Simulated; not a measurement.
## In: geometry relaxation

System: In (4 atoms in the cell).
Method: DFT PBE, scalar-relativistic, plane waves, PAW, no spin polarisation.

The structure derives from a Materials Project entry. Figures and captions count atoms from 1; the log counts them from 0 in places.

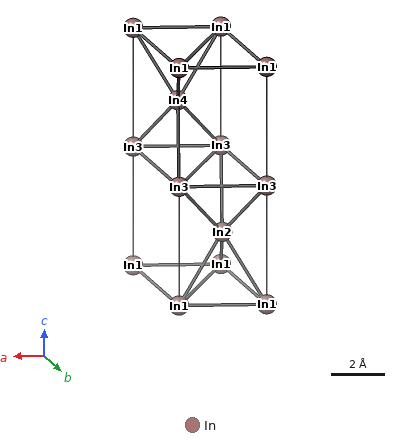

Fig. 1: The starting structure (ball-and-stick view of the cell of the calculation, seen at an oblique angle; atoms are numbered from 1 in the order of the input). An atom can appear more than once, as a periodic image.

## Input file
```yaml
crystal:
  lattice:
    - [3.363843863, 0.0, 0.0]
    - [-1.6819219315, 2.9131742397, 0.0]
    - [0.0, 0.0, 10.79970836]
  atoms:
    - { symbol: In, position: [0.0, 0.0, 0.0] }
    - { symbol: In, position: [0.33333333, 0.66666667, 0.25] }
    - { symbol: In, position: [0.0, 0.0, 0.5] }
    - { symbol: In, position: [0.66666667, 0.33333333, 0.75] }
basis:
  ecutwfc: 420
kpoints:
  mp_grid: { grid: [12, 12, 4] }
hamiltonian:
  xc: pbe
scf:
  occupations: { method: gaussian, width: 0.1 }
output:
  forces: true
  stress: true
  eigenvalues: true
  write_density: true
  write_potential: true
  elf: true
  volumetric_format: npy
relax:
  adjacent_minimum: "off"
  f_tol: 0.02
  max_steps: 70
  cell: { stress_tol: 0.1 }
```

Hardware: 2 threads of AMD EPYC (Zen 5), 16 GiB of memory available, shared host.

Launched with:
```bash
dft run input.yaml --threads 2 --pin off --max-ram 5120MiB --backend cpu --events-out ev --progress --plain --runs-dir out
```

## The program's output
```
Engine: dft, x86_64-unknown-linux-gnu
Pseudopotentials: kind: paw
Pseudopotential: In, paw, valence charge 13, recommended cutoff 420 eV (normal), In.paw
Functional definition: PBE
  parameter kappa = 0.804
  parameter beta = 0.06672455060314922
  exchange = pbe_x(kappa = kappa, mu = beta*pi^2/3)
  correlation = pbe_c(beta = beta)
Crystal: 4 atoms, lattice volume = 105.831 Å³
Basis set: ecut = 420 eV, 2125 PW (Γ), exchange–correlation on 48×48×150 points (8 copies of the dense FFT grid, shifted against one another)
Bands: 32, of which v1, the nominal top of the filled ones, is band 26 counted from 1 (25 counted from 0)
Symmetry: 24 space group operations
Space group: P63/mmc (ITA 194), of the structure as read, at distance tolerance 4.7e-5 Å
k-points: 57 of 576
Non-local potential: In, projectors of the file, l = 0: 2, l = 1: 2, l = 2: 2, l = 3: 2
PAW form: soft (Blöchl's): semilocal exchange-correlation on the pseudo side does not see the compensation charge
PAW one-centre angular grid: In, 590 points (default); XC on 64 Gauss nodes
Initial density: superposition of atomic densities (neutral atoms: chi_scale 0, normalization atom), corrected by the library's trained network
Initial wavefunctions: pseudopotential atomic-orbital guess
Functional: x = pbe(κ = 0.804, μ = 0.2195149727645171), c = pbe(β = 0.06672455060314922)
SCF iter   1: F=—  HF=-22391.364593 eV  |F-HF|=—  |Δ(HF+E_count)|=         —  Δρ=1.32e-3  dr2=1.98e-3  ethr=1.77e-3  ⟨swp⟩=6.4  Hψ=7579  notcnv=0
preconditioner: auto → Kerker (q_TF=auto, 2.424 Å⁻¹)  [metal: Δε(μ)=0.053 eV  Ē_g=15.151 eV  σ=0.100 eV  W_gap=0.29  n_scr=26 (ndim 8)  ℏωp=26.0 eV  f_vac=0.000  D(μ)=1.48/eV (n_scr^D=4)]
SCF iter   2: F=—  HF=-22391.360339 eV  |F-HF|=—  |Δ(HF+E_count)|=   4.25e-3  Δρ=6.39e-4  dr2=9.80e-4  ethr=3.81e-6  ⟨swp⟩=2.0  Hψ=3706  notcnv=0
SCF iter   3: F=—  HF=-22391.360237 eV  |F-HF|=—  |Δ(HF+E_count)|=   1.02e-4  Δρ=5.05e-4  dr2=2.45e-4  ethr=1.89e-6  ⟨swp⟩=2.1  Hψ=3237  notcnv=0
SCF iter   4: F=—  HF=-22391.360192 eV  |F-HF|=—  |Δ(HF+E_count)|=   4.44e-5  Δρ=2.23e-4  dr2=4.58e-5  ethr=4.72e-7  ⟨swp⟩=1.4  Hψ=1828  notcnv=0
SCF iter   5: F=—  HF=-22391.360174 eV  |F-HF|=—  |Δ(HF+E_count)|=   1.87e-5  Δρ=6.47e-5  dr2=2.44e-6  ethr=8.81e-8  ⟨swp⟩=2.0  Hψ=3243  notcnv=0
SCF iter   6: F=—  HF=-22391.360173 eV  |F-HF|=—  |Δ(HF+E_count)|=   7.13e-7  Δρ=2.17e-5  dr2=2.90e-7  ethr=4.70e-9  ⟨swp⟩=2.8  Hψ=3304  notcnv=0
SCF iter   7: F=-22391.360173 eV  HF=-22391.360173 eV  |F-HF|=5.49e-10  |Δ(HF+E_count)|=   1.27e-7  Δρ=1.26e-6  dr2=1.51e-9  ethr=1.92e-10  ⟨swp⟩=10.7  Hψ=12668  notcnv=0
SCF 1 converged in 7 iterations: F = -22391.360173 eV  dr2 = 1.51e-9
  greatest PAW one-centre occupation: 0.981 electrons in one spin orbital (limit 2), on the In atom at site 0 (counted from 0), in its partial waves of l = 2
relax step   1: F+E_penalty+E_count = -22391.36017273 eV  Δ(F+E_penalty+E_count) = +0.000e0 eV  max|allowed force component| = 9.021e-17 eV/Å  Δτ_max = 0.0000 Å  P = +1.531 GPa  Ω = 105.831 Å³  (7 SCF iters, dr2 threshold 1.00e-7 eV, accepted)
Crystal: 4 atoms, lattice volume = 110.010 Å³
Basis set: ecut = 420 eV, 2149 PW (Γ), exchange–correlation on 48×48×150 points (8 copies of the dense FFT grid, shifted against one another)
Initial density: handed on by an earlier stage of this run
Initial wavefunctions: those handed on with the density
iter 1 solved again at ethr=9.47e-7 eV; its pass at ethr=3.10e-3 eV (dr2=4.93e-4 eV) is discarded
SCF iter   1: F=—  HF=-22391.378561 eV  |F-HF|=—  |Δ(HF+E_count)|=         —  Δρ=7.14e-4  dr2=7.40e-4  ethr=9.47e-7  ⟨swp⟩=2.9  Hψ=11194  notcnv=0
preconditioner: auto → Kerker (q_TF=auto, 2.408 Å⁻¹)  [metal: Δε(μ)=0.042 eV  Ē_g=15.049 eV  σ=0.100 eV  W_gap=0.23  n_scr=26 (ndim 8)  ℏωp=25.5 eV  f_vac=0.000  D(μ)=1.49/eV (n_scr^D=4)]
SCF iter   2: F=—  HF=-22391.378402 eV  |F-HF|=—  |Δ(HF+E_count)|=   1.59e-4  Δρ=4.79e-4  dr2=2.77e-4  ethr=9.47e-7  ⟨swp⟩=2.1  Hψ=3311  notcnv=0
SCF iter   3: F=—  HF=-22391.378352 eV  |F-HF|=—  |Δ(HF+E_count)|=   5.00e-5  Δρ=1.14e-4  dr2=1.73e-5  ethr=5.33e-7  ⟨swp⟩=2.0  Hψ=3311  notcnv=0
SCF iter   4: F=-22391.378351 eV  HF=-22391.378350 eV  |F-HF|=2.50e-7  |Δ(HF+E_count)|=   1.44e-6  Δρ=1.94e-5  dr2=2.61e-7  ethr=7.69e-10  ⟨swp⟩=8.2  Hψ=13106  notcnv=0
SCF 2 converged in 4 iterations: F = -22391.378351 eV  dr2 = 2.61e-7
relax step   2: F+E_penalty+E_count = -22391.37835068 eV  Δ(F+E_penalty+E_count) = -1.818e-2 eV  max|allowed force component| = 1.110e-16 eV/Å  Δτ_max = 0.0000 Å  P = +0.007 GPa  Ω = 110.010 Å³  energy of the carried Pulay correction = -1.100e-3 eV  (4 SCF iters, dr2 threshold 4.00e-7 eV, accepted)
Initial wavefunctions: pseudopotential atomic-orbital guess (no wavefunctions were taken with the density)
iter 1 solved again at ethr=3.15e-7 eV; its pass at ethr=3.10e-3 eV (dr2=1.64e-4 eV) is discarded
SCF iter   1: F=—  HF=-22391.379399 eV  |F-HF|=—  |Δ(HF+E_count)|=         —  Δρ=6.93e-5  dr2=1.11e-6  ethr=3.15e-7  ⟨swp⟩=2.6  Hψ=11503  notcnv=0
preconditioner: auto → Kerker (q_TF=auto, 2.408 Å⁻¹)  [metal: Δε(μ)=0.041 eV  Ē_g=15.032 eV  σ=0.100 eV  W_gap=0.22  n_scr=26 (ndim 8)  ℏωp=25.5 eV  f_vac=0.000  D(μ)=1.49/eV (n_scr^D=4)]
SCF iter   2: F=—  HF=-22391.379401 eV  |F-HF|=—  |Δ(HF+E_count)|=   2.11e-6  Δρ=3.36e-5  dr2=3.35e-7  ethr=2.14e-9  ⟨swp⟩=2.0  Hψ=3256  notcnv=0
SCF iter   3: F=—  HF=-22391.379402 eV  |F-HF|=—  |Δ(HF+E_count)|=   6.00e-7  Δρ=9.22e-6  dr2=6.26e-8  ethr=6.43e-10  ⟨swp⟩=3.0  Hψ=3332  notcnv=0
SCF iter   4: F=—  HF=-22391.379402 eV  |F-HF|=—  |Δ(HF+E_count)|=   2.94e-8  Δρ=1.68e-6  dr2=2.73e-9  ethr=1.20e-10  ⟨swp⟩=3.0  Hψ=3323  notcnv=0
SCF iter   5: F=-22391.379402 eV  HF=-22391.379402 eV  |F-HF|=2.18e-11  |Δ(HF+E_count)|=   1.33e-9  Δρ=3.08e-7  dr2=7.70e-11  ethr=1.00e-12  ⟨swp⟩=4.8  Hψ=9209  notcnv=0
SCF 3 converged in 5 iterations: F = -22391.379402 eV  dr2 = 7.70e-11
  greatest PAW one-centre occupation: 0.982 electrons in one spin orbital (limit 2), on the In atom at site 0 (counted from 0), in its partial waves of l = 2
relax step   3: F+E_penalty+E_count = -22391.37940163 eV  Δ(F+E_penalty+E_count) = -1.051e-3 eV  max|allowed force component| = 9.252e-17 eV/Å  Δτ_max = 0.0000 Å  P = +0.002 GPa  Ω = 110.010 Å³  stress off target by 1.16e-2 GPa  SCF on the basis re-selected at this cell (its energy is not comparable with the rows above)  (5 SCF iters)
```

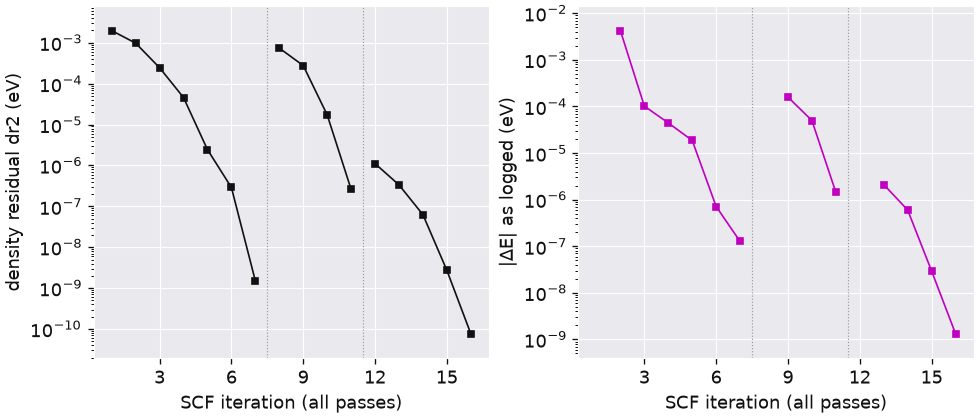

Fig. 2: Convergence of the self-consistent field: density residual dr2 and size of the energy change against the SCF iteration. The dotted lines part the SCF passes of the relaxation: geometry steps, rejected trials and re-solves on a re-selected basis. The passes take 7, 4 and 5 iterations.

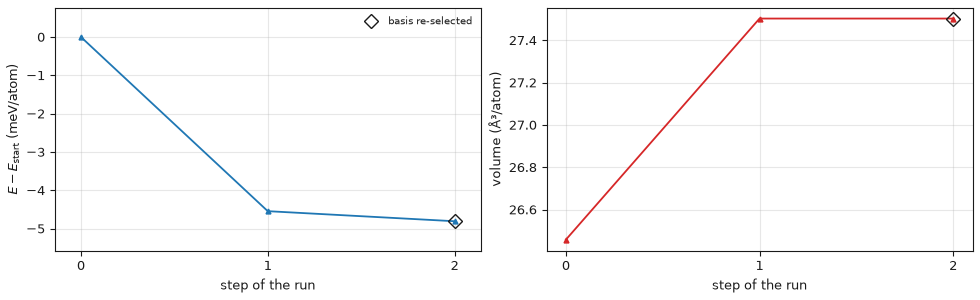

Fig. 3: Progress of the relaxation, step by step (the first geometry is step 0 here and step 1 in the log).

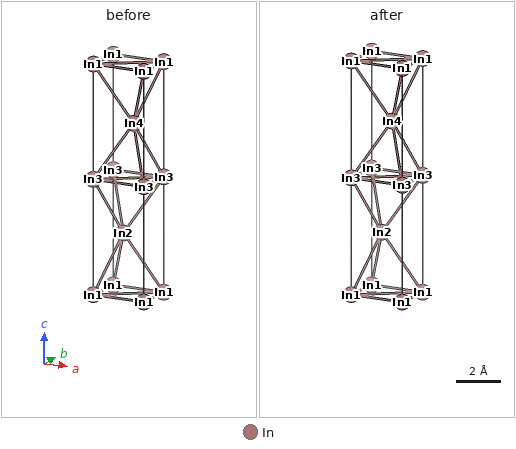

Fig. 4: Before (left) and after (right) the relaxation, at one scale (ball-and-stick view of the cell of the calculation, seen slightly off an axis). Over 1 geometry step the energy falls by 4.5 meV per atom. All forces vanish by symmetry, so only the cell relaxes. The pressure goes from 1.53 to 0.00 GPa. No atom moves by more than 0.005 Å relative to the cell. The drawn cell changes as follows: a = b 3.364 → 3.407 Å (+1.3 %), c 10.800 → 10.942 Å (+1.3 %); the volume changes by +3.9 %. Distances before and after: In1–In2 3.326 → 3.369 Å, In1–In1 3.364 → 3.407 Å. The space group stays P6_3/mmc (No. 194). A last SCF at the same geometry on a re-selected plane-wave basis shifts the energy by −0.3 meV per atom. (Atoms are counted from 1 in the order of the input.)

```
basis re-selected at this cell: Δ(F+E_penalty+E_count) = -1.051e-3 eV, ΔP = -0.005 GPa vs the last step (what re-selecting the basis moved, of the pressure what is left beyond the Pulay correction that the steps carried, after the strain that the cell walked since its last selection, with what the two solves' SCF thresholds leave and, on support functions, any second-order correction that the steps lacked; it is no measure of the basis error at this ecutwfc). This SCF's stress stands 1.16e-2 GPa from its target on what of the cell is left free (relax.cell.stress_tol is 1.00e-1 GPa) and its largest allowed force component is 9.25e-17 eV/Å (relax.f_tol is 2.00e-2 eV/Å): within both
SCF converged after 5 iterations
Free energy (F): -22391.379402 eV
Harris-Foulkes:  -22391.379402 eV  (|F-HF|=2.18e-11)
Internal energy: -22391.371965 eV  (E = F + TS)
E sigma→0 (E₀):  -22391.375683 eV
Entropy (-TS):   -0.007437 eV (-1.859 meV/atom)
Fermi energy:    9.532392 eV
--- Per-component energies (eV) ---
  E_band       = -126.471478
  E_kinetic    = 963.284634
  E_local      = -4421.317777  (includes V_loc(G=0)·N_el)
  E_nonlocal   = 1464.128453
  E_hartree    = 1730.552037
  E_xc         = -863.252443
  E_vxc        = -398.832971  (∫ρ·V_xc dr)
  E_paw        = -16607.941245  (= ΣΔE_a)
  E_vpaw       = -1194.838326  (= ΣTr[D̂ρ^β])
  E_aug_tail   = 0.000101  (compensation charges beyond the density's cutoff)
  E_ewald      = -4656.825725
  E_smearing   = -0.007437  (= −TS)
  E_closure    = -0.000000  (closes the sum)
  Σ components = -22391.379402   (vs F -22391.379402, Δ=0.00e0)
--- Forces (eV/Å), atoms counted from 1 ---
  atom   1  In    -0.00000000     0.00000000     0.00000000
  atom   2  In     0.00000000     0.00000000     0.00000000
  atom   3  In    -0.00000000     0.00000000     0.00000000
  atom   4  In     0.00000000    -0.00000000     0.00000000
  max |Σ_I F_I| component: 9.25e-18 eV/Å
--- Stress (GPa, compression-positive) ---
        0.008963       0.000000       0.000000
       -0.000000       0.008963       0.000000
        0.000000       0.000000      -0.011622
  P = ⅓ Tr σ = 0.0021 GPa (0.021 kbar)
--- Band table (eV; the first three rows and the last of 57) ---
  k-point 0: bands = ["-5.0693", "-5.0394", "-5.0238", "-5.0238", "-5.0176", "-5.0038", "-5.0031", "-5.0031", "-4.9812", "-4.9812", "-4.9608", "-4.9608", "-4.9029", "-4.9029", "-4.8262", "-4.8262", "-4.8113", "-4.8113", "-4.7324", "-4.7324", "0.3657", "1.7209", "1.7399", "5.4555", "6.4614", "12.8210", "12.8303", "17.3949", "17.3949", "18.2280", "18.2280", "18.3612"]
  k-point 1: bands = ["-5.0660", "-5.0459", "-5.0186", "-5.0186", "-5.0134", "-5.0048", "-5.0001", "-5.0001", "-4.9868", "-4.9868", "-4.9697", "-4.9697", "-4.8923", "-4.8923", "-4.8471", "-4.8471", "-4.7876", "-4.7876", "-4.7396", "-4.7396", "0.4496", "1.1288", "2.5084", "4.5567", "7.5273", "10.9028", "14.8689", "17.4591", "17.4591", "17.9317", "17.9317", "18.6776"]
  k-point 2: bands = ["-5.0571", "-5.0571", "-5.0078", "-5.0078", "-5.0057", "-5.0057", "-5.0057", "-5.0057", "-4.9844", "-4.9844", "-4.9844", "-4.9844", "-4.8710", "-4.8710", "-4.8710", "-4.8710", "-4.7597", "-4.7597", "-4.7597", "-4.7597", "0.7030", "0.7030", "3.4581", "3.4581", "9.1256", "9.1256", "16.9852", "16.9852", "17.6452", "17.6452", "17.6452", "17.6452"]
  k-point 56: bands = ["-5.1052", "-5.1052", "-5.0294", "-5.0294", "-4.9562", "-4.9562", "-4.9503", "-4.9503", "-4.9036", "-4.9036", "-4.8860", "-4.8860", "-4.8433", "-4.8433", "-4.8315", "-4.8315", "-4.7534", "-4.7534", "-4.7271", "-4.7271", "6.4393", "6.4393", "6.4929", "6.4929", "7.9819", "7.9819", "9.5014", "9.5014", "10.1367", "10.1367", "10.2999", "10.2999"]
--- Relaxed structure (2 steps of the walk, 2 accepted, 1 SCFs on fresh bases) ---
  F+E_penalty+E_count = -22391.37940163 eV   max|allowed force component| = 9.252e-17 eV/Å   (the final SCF, on the basis selected at the relaxed cell)
  cell:  # Å, volume = 110.0103 Å³
    - [3.4072526510471333, 0.0, 0.0]
    - [-1.7036263255235666, 2.950767352918693, -3.9537959530445117e-35]
    - [0.0, -1.4657497181515035e-34, 10.941928022831467]
  atoms:
    - { symbol: In, position: [1.7967576188589967e-34, -1.8456000175993794e-34, 0.0] }
    - { symbol: In, position: [0.33333333333333326, 0.6666666666666665, 0.24999999999999997] }
    - { symbol: In, position: [1.8518501566977841e-34, -1.7354149419218048e-34, 0.49999999999999994] }
    - { symbol: In, position: [0.6666666666666666, 0.33333333333333326, 0.7499999999999999] }
```

## Trajectory as extended XYZ (Å, eV, eV/Å), 3 frames, from step=1 to step=3
```
4
Lattice="3.3638 0.0000 0.0000 -1.6819 2.9132 0.0000 0.0000 0.0000 10.7997" Properties=species:S:1:pos:R:3:forces:R:3 step=1 energy=-22391.36017 pressure_GPa=1.53
In    0.0000    0.0000    0.0000    0.0000   0.0000   0.0000
In    0.0000    1.9421    2.6999    0.0000   0.0000   0.0000
In    0.0000    0.0000    5.3999    0.0000   0.0000   0.0000
In    1.6819    0.9711    8.0998    0.0000   0.0000   0.0000
4
Lattice="3.4073 0.0000 0.0000 -1.7036 2.9508 0.0000 0.0000 0.0000 10.9419" Properties=species:S:1:pos:R:3:forces:R:3 step=2 energy=-22391.37835 pressure_GPa=0.01
In    0.0000    0.0000    0.0000    0.0000   0.0000   0.0000
In    0.0000    1.9672    2.7355    0.0000   0.0000   0.0000
In    0.0000    0.0000    5.4710    0.0000   0.0000   0.0000
In    1.7036    0.9836    8.2064    0.0000   0.0000   0.0000
4
Lattice="3.4073 0.0000 0.0000 -1.7036 2.9508 0.0000 0.0000 0.0000 10.9419" Properties=species:S:1:pos:R:3:forces:R:3 step=3 energy=-22391.37940 pressure_GPa=0.00
In    0.0000    0.0000    0.0000    0.0000   0.0000   0.0000
In    0.0000    1.9672    2.7355    0.0000   0.0000   0.0000
In    0.0000    0.0000    5.4710    0.0000   0.0000   0.0000
In    1.7036    0.9836    8.2064    0.0000   0.0000   0.0000
```

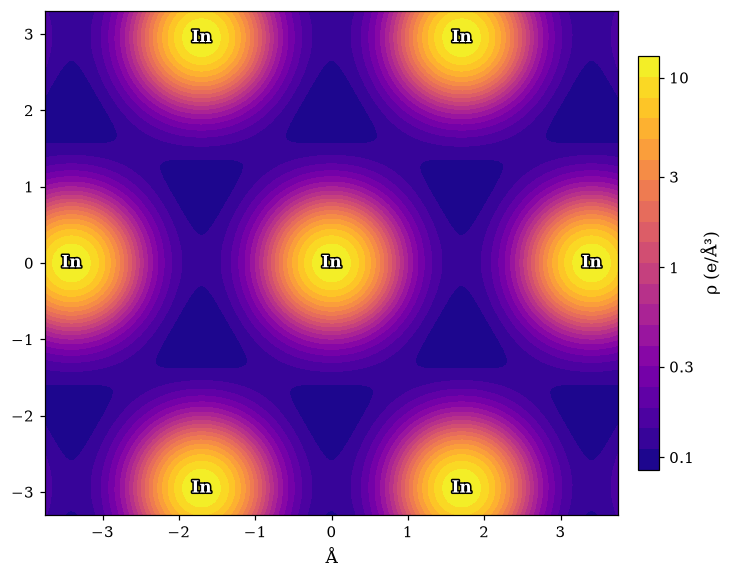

Fig. 5: Valence electron density on the (001) plane of the conventional cell. Atoms in the plane: In. Away from the nuclei the density in this plane falls to 0.09 e/Å³ at its lowest. The fields are those of the smooth PAW valence density.

## Key numbers

```json
{"quantity": "outcome", "value": "converged"}
{"quantity": "space group (tolerance 0.01 Å)", "value": "P6₃/mmc (194)"}
{"quantity": "electrons treated", "value": "52"}
{"quantity": "free energy", "value": "−22391.3794 eV"}
{"quantity": "Fermi energy", "value": "9.532 eV"}
{"quantity": "gap on the k-point mesh", "value": "none (metallic)"}
{"quantity": "pressure", "value": "0.00 GPa"}
{"quantity": "final volume", "value": "110.01 Å³"}
{"quantity": "largest force (length of the vector) at the end", "value": "under 0.001 eV/Å"}
{"quantity": "final cell", "value": "a = 3.407 Å, b = 3.407 Å, c = 10.942 Å, α = 90.00°, β = 90.00°, γ = 120.00°"}
{"quantity": "wall time", "value": "4.8 s (CPU time 9.4 s)"}
{"quantity": "peak memory", "value": "0.54 GiB"}
```
